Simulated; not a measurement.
Field-gradient calculation of CdI2 (part 2 of 2)

Continued. System: CdI2 (P-3m1, 12 atoms in the cell). Method: DFT, PBE, plane-wave PAW, default files, with spin-orbit coupling; cutoff 420 eV, 8×8×1 k-mesh, Fermi–Dirac smearing of 0.02 eV. The structure derives from a Materials Project entry. It belongs to a series of runs on one base structure; here: spin-orbit coupling.

Geometry of the input (Å; fractional positions):
```
4.2862  0.0000  0.0000
-2.1431  3.7120  0.0000
0.0000  0.0000  29.1070
Cd 0.0000  0.0000  0.0000
Cd 0.6667  0.3333  0.7499
Cd 0.3333  0.6667  0.2501
Cd 0.0000  0.0000  0.5000
I  0.0000  0.0000  0.3092
I  0.6667  0.3333  0.4411
I  0.0000  0.0000  0.6908
I  0.3333  0.6667  0.5589
I  0.3333  0.6667  0.8091
I  0.6667  0.3333  0.9411
I  0.6667  0.3333  0.1909
I  0.3333  0.6667  0.0589
```

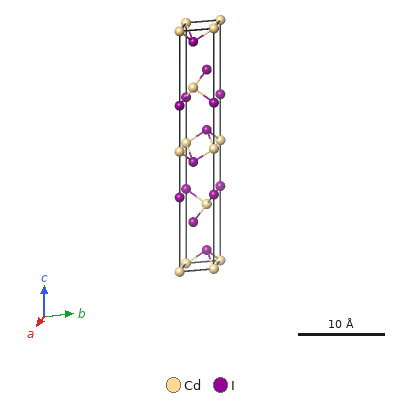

The input geometry (ball-and-stick view of the cell of the calculation, seen slightly off an axis).

### Output, continued
```
  k-point 1: bands = ["-96.1544", "-96.1544", "-96.1486", "-96.1486", "-96.1486", "-96.1486", "-96.1436", "-96.1436", "-61.2729", "-61.2729", "-61.2670", "-61.2670", "-61.2670", "-61.2670", "-61.2621", "-61.2621", "-55.4571", "-55.4571", "-55.4546", "-55.4546", "-55.4514", "-55.4514", "-55.4514", "-55.4514", "-55.4485", "-55.4485", "-55.4485", "-55.4485", "-55.4464", "-55.4464", "-55.4437", "-55.4437", "-39.4705", "-39.4705", "-39.4704", "-39.4704", "-39.4644", "-39.4644", "-39.4644", "-39.4644",
      "-39.4602", "-39.4602", "-39.4601", "-39.4601", "-39.4600", "-39.4600", "-39.4600", "-39.4600", "-39.4550", "-39.4550", "-39.4549", "-39.4549", "-39.4501", "-39.4501", "-39.4501", "-39.4501", "-39.4457", "-39.4457", "-39.4457", "-39.4457", "-39.4452", "-39.4452", "-39.4450", "-39.4450", "-37.7620", "-37.7620", "-37.7619", "-37.7619", "-37.7556", "-37.7556", "-37.7556", "-37.7556", "-37.7515", "-37.7515", "-37.7515", "-37.7515", "-37.7512", "-37.7512", "-37.7512", "-37.7512",
      "-37.7489", "-37.7489", "-37.7486", "-37.7486", "-37.7435", "-37.7435", "-37.7435", "-37.7435", "-37.7418", "-37.7418", "-37.7416", "-37.7416", "-37.7391", "-37.7391", "-37.7391", "-37.7391", "-37.7389", "-37.7389", "-37.7386", "-37.7386", "-37.7370", "-37.7370", "-37.7369", "-37.7369", "-37.7325", "-37.7325", "-37.7325", "-37.7325", "-37.7320", "-37.7320", "-37.7318", "-37.7318", "-6.6096", "-6.6096", "-6.5793", "-6.5793", "-6.5675", "-6.5675", "-6.5292", "-6.5292",
      "-6.1867", "-6.1867", "-6.1348", "-6.1348", "-6.1315", "-6.1315", "-6.0881", "-6.0881", "-2.5991", "-2.5991", "-2.5903", "-2.5903", "-2.5903", "-2.5903", "-2.5884", "-2.5884", "-2.5593", "-2.5593", "-2.5512", "-2.5512", "-2.5511", "-2.5511", "-2.5485", "-2.5485", "-1.9691", "-1.9691", "-1.9594", "-1.9594", "-1.9593", "-1.9593", "-1.9583", "-1.9583", "-1.8794", "-1.8794", "-1.8711", "-1.8711", "-1.8711", "-1.8711", "-1.8685", "-1.8685",
      "-1.8404", "-1.8404", "-1.8328", "-1.8328", "-1.8327", "-1.8327", "-1.8295", "-1.8295", "1.7705", "1.7705", "1.9293", "1.9293", "1.9303", "1.9303", "2.1282", "2.1282", "3.6403", "3.6403", "3.8080", "3.8080", "3.8127", "3.8127", "3.9277", "3.9277", "4.3155", "4.3155", "4.3583", "4.3583", "4.3638", "4.3638", "4.4008", "4.4008", "4.5890", "4.5890", "4.7751", "4.7751", "4.7785", "4.7785", "4.9879", "4.9879",
      "5.0376", "5.0376", "5.0759", "5.0759", "5.0819", "5.0819", "5.1272", "5.1272", "5.2590", "5.2590", "5.3286", "5.3286", "5.3326", "5.3326", "5.4164", "5.4164", "8.2250", "8.2250", "8.4821", "8.4821", "8.4936", "8.4936", "8.7145", "8.7145", "10.2242", "10.2242", "10.2456", "10.2456", "10.2540", "10.2540", "10.2736", "10.2736", "11.0015", "11.0015", "11.1324", "11.1324", "11.1374", "11.1374", "11.3562", "11.3562",
      "11.6972", "11.6972", "11.7228", "11.7228", "11.7306", "11.7306", "11.7641", "11.7641", "12.5982", "12.5982", "12.9622", "12.9622", "12.9774", "12.9774", "13.1519", "13.1519", "13.3556", "13.3556", "13.4911", "13.4911"]
  k-point 2: bands = ["-96.1544", "-96.1544", "-96.1486", "-96.1486", "-96.1486", "-96.1486", "-96.1436", "-96.1436", "-61.2729", "-61.2729", "-61.2670", "-61.2670", "-61.2670", "-61.2670", "-61.2621", "-61.2621", "-55.4572", "-55.4572", "-55.4546", "-55.4546", "-55.4515", "-55.4515", "-55.4515", "-55.4515", "-55.4485", "-55.4485", "-55.4485", "-55.4485", "-55.4465", "-55.4465", "-55.4438", "-55.4438", "-39.4704", "-39.4704", "-39.4704", "-39.4704", "-39.4644", "-39.4644", "-39.4644", "-39.4644",
      "-39.4601", "-39.4601", "-39.4601", "-39.4601", "-39.4600", "-39.4600", "-39.4600", "-39.4600", "-39.4550", "-39.4550", "-39.4549", "-39.4549", "-39.4501", "-39.4501", "-39.4501", "-39.4501", "-39.4457", "-39.4457", "-39.4457", "-39.4457", "-39.4452", "-39.4452", "-39.4450", "-39.4450", "-37.7618", "-37.7618", "-37.7618", "-37.7618", "-37.7555", "-37.7555", "-37.7555", "-37.7555", "-37.7514", "-37.7514", "-37.7514", "-37.7514", "-37.7511", "-37.7511", "-37.7511", "-37.7511",
      "-37.7489", "-37.7489", "-37.7487", "-37.7487", "-37.7435", "-37.7435", "-37.7435", "-37.7435", "-37.7417", "-37.7417", "-37.7416", "-37.7416", "-37.7391", "-37.7391", "-37.7391", "-37.7391", "-37.7389", "-37.7389", "-37.7387", "-37.7387", "-37.7369", "-37.7369", "-37.7369", "-37.7369", "-37.7325", "-37.7325", "-37.7325", "-37.7325", "-37.7319", "-37.7319", "-37.7318", "-37.7318", "-6.4275", "-6.4275", "-6.4021", "-6.4021", "-6.3915", "-6.3915", "-6.3584", "-6.3584",
      "-6.1360", "-6.1360", "-6.0956", "-6.0956", "-6.0909", "-6.0909", "-6.0589", "-6.0589", "-2.5866", "-2.5866", "-2.5781", "-2.5781", "-2.5780", "-2.5780", "-2.5759", "-2.5759", "-2.5082", "-2.5082", "-2.5009", "-2.5009", "-2.5005", "-2.5005", "-2.4962", "-2.4962", "-1.9434", "-1.9434", "-1.9343", "-1.9343", "-1.9341", "-1.9341", "-1.9323", "-1.9323", "-1.8425", "-1.8425", "-1.8348", "-1.8348", "-1.8342", "-1.8342", "-1.8298", "-1.8298",
      "-1.8239", "-1.8239", "-1.8165", "-1.8165", "-1.8164", "-1.8164", "-1.8132", "-1.8132", "1.8238", "1.8238", "1.8721", "1.8721", "1.8787", "1.8787", "1.9284", "1.9284", "3.0854", "3.0854", "3.1857", "3.1857", "3.1951", "3.1951", "3.3082", "3.3082", "3.7244", "3.7244", "3.7916", "3.7916", "3.7945", "3.7945", "3.9138", "3.9138", "4.3264", "4.3264", "4.4294", "4.4294", "4.4366", "4.4366", "4.5163", "4.5163",
      "4.5541", "4.5541", "4.7139", "4.7139", "4.7219", "4.7219", "4.8432", "4.8432", "5.1587", "5.1587", "5.2743", "5.2743", "5.2761", "5.2761", "5.3934", "5.3934", "8.3352", "8.3352", "8.4194", "8.4194", "8.4255", "8.4255", "8.5157", "8.5157", "10.1976", "10.1976", "10.4752", "10.4752", "10.4773", "10.4773", "10.7503", "10.7503", "11.5385", "11.5385", "11.6301", "11.6301", "11.6371", "11.6371", "11.9446", "11.9446",
      "12.0053", "12.0053", "12.0928", "12.0928", "12.0953", "12.0953", "12.1800", "12.1800", "12.2453", "12.2453", "12.3419", "12.3419", "12.5102", "12.5102", "12.5898", "12.5898", "13.0160", "13.0160", "13.1974", "13.1974"]
  k-point 9: bands = ["-96.1544", "-96.1544", "-96.1486", "-96.1486", "-96.1486", "-96.1486", "-96.1436", "-96.1436", "-61.2730", "-61.2730", "-61.2671", "-61.2671", "-61.2671", "-61.2671", "-61.2622", "-61.2622", "-55.4573", "-55.4573", "-55.4546", "-55.4546", "-55.4516", "-55.4516", "-55.4516", "-55.4516", "-55.4485", "-55.4485", "-55.4485", "-55.4485", "-55.4466", "-55.4466", "-55.4438", "-55.4438", "-39.4703", "-39.4703", "-39.4703", "-39.4703", "-39.4643", "-39.4643", "-39.4642", "-39.4642",
      "-39.4600", "-39.4600", "-39.4600", "-39.4600", "-39.4599", "-39.4599", "-39.4598", "-39.4598", "-39.4549", "-39.4549", "-39.4549", "-39.4549", "-39.4501", "-39.4501", "-39.4501", "-39.4501", "-39.4457", "-39.4457", "-39.4457", "-39.4457", "-39.4451", "-39.4451", "-39.4451", "-39.4451", "-37.7617", "-37.7617", "-37.7617", "-37.7617", "-37.7554", "-37.7554", "-37.7553", "-37.7553", "-37.7512", "-37.7512", "-37.7512", "-37.7512", "-37.7509", "-37.7509", "-37.7509", "-37.7509",
      "-37.7488", "-37.7488", "-37.7488", "-37.7488", "-37.7435", "-37.7435", "-37.7435", "-37.7435", "-37.7416", "-37.7416", "-37.7415", "-37.7415", "-37.7391", "-37.7391", "-37.7391", "-37.7391", "-37.7388", "-37.7388", "-37.7388", "-37.7388", "-37.7368", "-37.7368", "-37.7368", "-37.7368", "-37.7324", "-37.7324", "-37.7324", "-37.7324", "-37.7318", "-37.7318", "-37.7318", "-37.7318", "-6.0568", "-6.0568", "-6.0523", "-6.0523", "-6.0476", "-6.0476", "-6.0440", "-6.0440",
      "-6.0392", "-6.0392", "-6.0371", "-6.0371", "-6.0317", "-6.0317", "-6.0293", "-6.0293", "-2.5195", "-2.5195", "-2.5121", "-2.5121", "-2.5119", "-2.5119", "-2.5086", "-2.5086", "-2.4596", "-2.4596", "-2.4531", "-2.4531", "-2.4531", "-2.4531", "-2.4489", "-2.4489", "-1.8673", "-1.8673", "-1.8595", "-1.8595", "-1.8590", "-1.8590", "-1.8564", "-1.8564", "-1.8116", "-1.8116", "-1.8043", "-1.8043", "-1.8042", "-1.8042", "-1.8008", "-1.8008",
      "-1.7655", "-1.7655", "-1.7594", "-1.7594", "-1.7591", "-1.7591", "-1.7548", "-1.7548", "1.5372", "1.5372", "1.5497", "1.5497", "1.5642", "1.5642", "1.5663", "1.5663", "2.5592", "2.5592", "2.5878", "2.5878", "2.6037", "2.6037", "2.6308", "2.6308", "3.0447", "3.0447", "3.0794", "3.0794", "3.1273", "3.1273", "3.1678", "3.1678", "3.3556", "3.3556", "3.4227", "3.4227", "3.4319", "3.4319", "3.5131", "3.5131",
      "4.3804", "4.3804", "4.4670", "4.4670", "4.5684", "4.5684", "4.6350", "4.6350", "4.7894", "4.7894", "4.8173", "4.8173", "4.8772", "4.8772", "4.9311", "4.9311", "8.2451", "8.2451", "8.2592", "8.2592", "8.2718", "8.2718", "8.3067", "8.3067", "10.9494", "10.9494", "10.9539", "10.9539", "11.2326", "11.2326", "11.2771", "11.2771", "11.3071", "11.3071", "11.3771", "11.3771", "11.6913", "11.6913", "11.8385", "11.8385",
      "12.3484", "12.3484", "12.4471", "12.4471", "12.4836", "12.4836", "12.5532", "12.5532", "12.5956", "12.5956", "12.8548", "12.8548", "12.9459", "12.9459", "12.9924", "12.9924", "13.3847", "13.3847", "13.6832", "13.6832"]
--- Löwdin populations: 12 sites ---
  site symbol       q [e]
     0     Cd     18.8296
     1     Cd     18.8307
     2     Cd     18.8307
     3     Cd     18.8292
     4      I     17.4663
     5      I     17.4665
     6      I     17.4663
     7      I     17.4665
     8      I     17.4662
     9      I     17.4668
    10      I     17.4662
    11      I     17.4668
  spilling = 0.004390 (of n_electrons = 216.000000)
```

### File populations.tsv
```
# site	symbol	l	j	q
# orbitals = lowdin
# n_electrons = 216.000000
# spilling = 0.004390
0	Cd	0_4S	0.5	1.998273
0	Cd	0_5S	0.5	0.838157
0	Cd	1_4P	0.5	1.999932
0	Cd	1_4P	1.5	3.999862
0	Cd	2_4D	1.5	3.997451
0	Cd	2_4D	2.5	5.995948
1	Cd	0_4S	0.5	1.998296
1	Cd	0_5S	0.5	0.839111
1	Cd	1_4P	0.5	1.999933
1	Cd	1_4P	1.5	3.999863
1	Cd	2_4D	1.5	3.997502
1	Cd	2_4D	2.5	5.996031
2	Cd	0_4S	0.5	1.998296
2	Cd	0_5S	0.5	0.839111
2	Cd	1_4P	0.5	1.999933
2	Cd	1_4P	1.5	3.999863
2	Cd	2_4D	1.5	3.997502
2	Cd	2_4D	2.5	5.996031
3	Cd	0_4S	0.5	1.998273
3	Cd	0_5S	0.5	0.837733
3	Cd	1_4P	0.5	1.999932
3	Cd	1_4P	1.5	3.999862
3	Cd	2_4D	1.5	3.997456
3	Cd	2_4D	2.5	5.995957
4	I	0_5S	0.5	1.976008
4	I	1_5P	0.5	1.879180
4	I	1_5P	1.5	3.611288
4	I	2_4D	1.5	3.999929
4	I	2_4D	2.5	5.999877
5	I	0_5S	0.5	1.975753
5	I	1_5P	0.5	1.879169
5	I	1_5P	1.5	3.611728
5	I	2_4D	1.5	3.999928
5	I	2_4D	2.5	5.999876
6	I	0_5S	0.5	1.976008
6	I	1_5P	0.5	1.879180
6	I	1_5P	1.5	3.611288
6	I	2_4D	1.5	3.999929
6	I	2_4D	2.5	5.999877
7	I	0_5S	0.5	1.975753
7	I	1_5P	0.5	1.879169
7	I	1_5P	1.5	3.611728
7	I	2_4D	1.5	3.999928
7	I	2_4D	2.5	5.999876
8	I	0_5S	0.5	1.976031
8	I	1_5P	0.5	1.879206
8	I	1_5P	1.5	3.611193
8	I	2_4D	1.5	3.999929
8	I	2_4D	2.5	5.999878
9	I	0_5S	0.5	1.975788
9	I	1_5P	0.5	1.879154
9	I	1_5P	1.5	3.612020
9	I	2_4D	1.5	3.999928
9	I	2_4D	2.5	5.999876
10	I	0_5S	0.5	1.976031
10	I	1_5P	0.5	1.879206
10	I	1_5P	1.5	3.611193
10	I	2_4D	1.5	3.999929
10	I	2_4D	2.5	5.999878
11	I	0_5S	0.5	1.975788
11	I	1_5P	0.5	1.879154
11	I	1_5P	1.5	3.612020
11	I	2_4D	1.5	3.999928
11	I	2_4D	2.5	5.999876
```

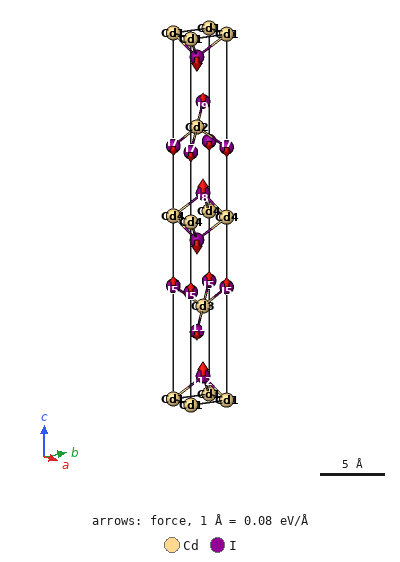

Forces on the atoms as red arrows (ball-and-stick view of the cell of the calculation, seen slightly off an axis; atoms are numbered from 1 in the order of the input); the smallest are left out. The largest act on I6, I8, I10, I12 (0.10 eV/Å); I5, I7, I9, I11 (0.06 eV/Å). The geometry is not a stationary point of this energy.

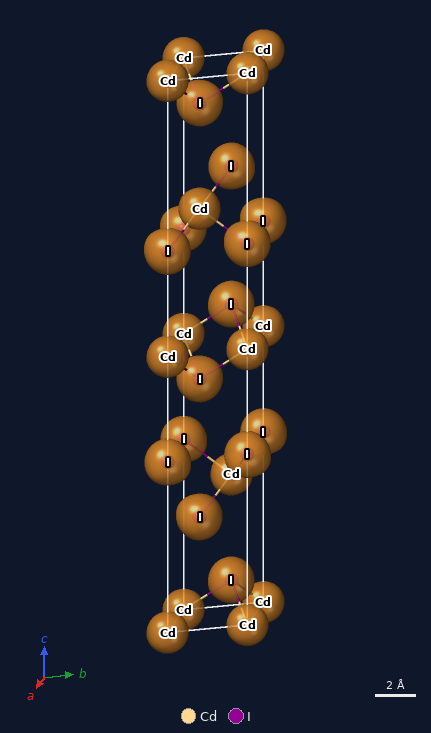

Isosurface of the valence pseudo-density at 0.4 e/Å³ (orange), seen slightly off an axis. Sticks mark near contacts. The outline is the cell set on symmetry axes. At this value the density breaks into separate islands; it holds about 85 % of the electrons treated as valence (semicore included). It is pinched off along the Cd–I (3.01 Å) contacts. On the grid the lowest density along these lines, outside the cores, is 0.23 e/Å³ (Cd–I, 3.01 Å). In a PAW calculation such maps are meaningful between the atoms, not at the nuclei.

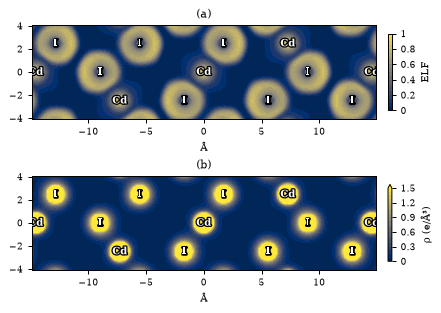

(a) ELF; (b) valence pseudo-density on the (110) plane of the conventional cell. The plane passes through Cd and I nuclei. The density dies away to nearly zero in the voids. The strong features right at Cd lie inside the PAW spheres (semicore, d or f shells) and say nothing about bonding.

The run behind this (12 atoms in its input) took 11 min of wall time on one thread of Arm Neoverse V2. The command was `dft run input.yaml --threads 1 --pin off --max-ram 3072MiB --backend cpu --events-out ev --progress --plain --runs-dir out`. The host was shared, so the time is rough. The program was a development build.
